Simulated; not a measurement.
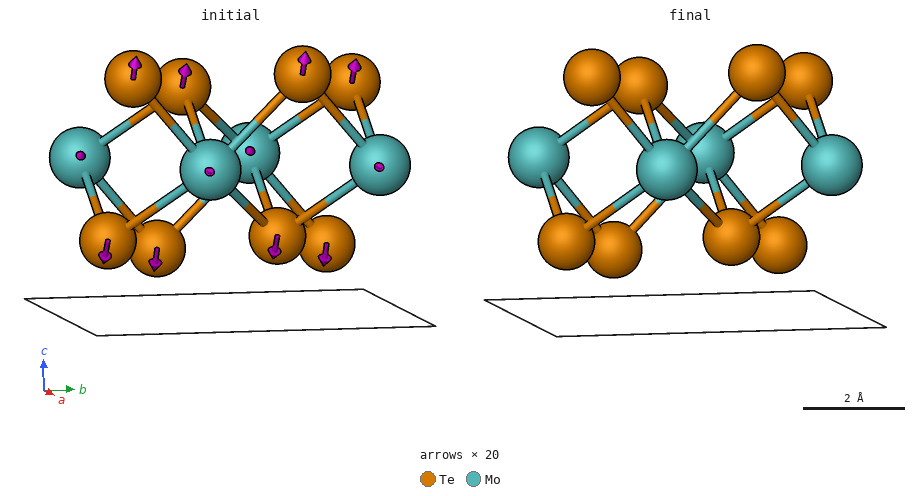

The structure of crystalline Te2Mo (set up in P2_1/m) before (left) and after (right) a relaxation, at one scale. The purple arrows give the displacements (the part carried along by the change of the cell is left out), magnified 20 times.

Style: ball-and-stick. Shown: the 1 × 2 repeat of the cell, outlined in the plane, without the vacuum, slightly off an axis.

Case: dispersion relaxed: D3(BJ).

Method: DFT PBE+D3(BJ), scalar-relativistic, plane waves, PAW. Set-up: plane-wave cutoff 420 eV; k-point mesh 6 × 10 × 1; occupations gaussian; smearing width 0.1 eV; no spin polarisation; cell and atoms relaxed; force threshold 0.01 eV/Å; at most 60 steps.

> Describe what moved and what it gained.

The run was cut off at its time limit before it had confirmed the relaxation, so the last structure need not be the relaxed one. The largest moves relative to the cell and the layer's centre, 0.033 Å, are those of Te atoms. Largest moves by element: Te 0.033 Å, Mo 0.012 Å. In the plane the drawn cell goes a 6.362 → 6.336 Å (−0.4 %), b 6.961 → 6.775 Å (−2.7 %). Near-neighbour distances that change, for instance: Mo–Te 2.839 → 2.818 Å, Mo–Mo 2.896 → 2.876 Å, Mo–Te 2.820 → 2.806 Å, Mo–Te 2.707 → 2.713 Å. Among the angles between lasting bonds that change: Mo–Te–Mo 80.5° → 77.9°. The space group stays P2_1/m (No. 11). The energy falls by 6.3 meV per atom in 5 geometry steps. Largest force component: 0.11 eV/Å at the start, 0.047 eV/Å at the end.

Run time: the PBE+D3(BJ) cell relaxation behind this (6 atoms in its input) was stopped at its time limit after 7 min of wall time on one thread of Arm Neoverse V1, with a peak memory of 1.2 GiB. The command was `dft run input.yaml --threads 1 --pin off --max-ram 2560MiB --backend cpu --events-out ev --progress --plain --runs-dir out`. The host was shared with other jobs. The program was a development build.
